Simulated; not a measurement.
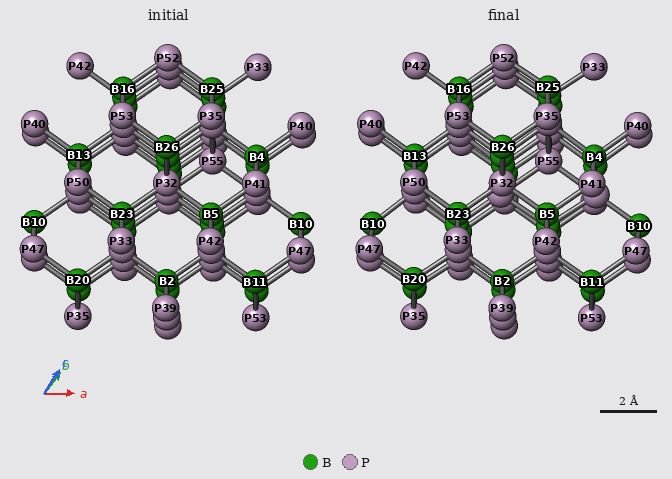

The structure of a defect cell of composition B27P28 (coarse preliminary run) before (left) and after (right) a relaxation, at one scale.

Style: ball-and-stick. Shown: the atoms within 5.8 Å of the atom that moves most (axes of the cell of the calculation), from a free direction.

Case: P interstitial, charge +0, atoms relaxed at the host's cell.

Theory: DFT PBE, scalar-relativistic, plane waves, PAW. Settings: plane-wave cutoff 420 eV; k-point mesh 1 × 1 × 1; occupations gaussian; smearing width 0.01 eV; collinear spin; atoms relaxed in a fixed cell; force threshold 0.025 eV/Å; at most 45 steps.

Describe what moved and what it gained.

Answer. Over 4 geometry steps the energy falls by 1.843 eV per cell of the calculation. The largest force component goes from 2.6 to 0.0084 eV/Å. The largest moves, 0.14 Å, are those of P atoms. By element the largest moves are P 0.14 Å, B 0.10 Å. The cell doesn't change. Near-neighbour distances that change, for instance: P–P 1.969 → 2.113 Å, B–P 1.969 → 2.068 Å, B–P 1.969 → 1.933 Å, B–P 1.969 → 1.957 Å. Bond angles that change, for instance: B–P–B 109.5° → 103.3°, P–B–P 109.5° → 113.1°, P–B–P 109.5° → 106.4°. The run took 17 s on 4 threads of Intel(R) Xeon(R) 6975P-C (Granite Rapids), with other jobs on the host, peak memory 1.1 GiB.
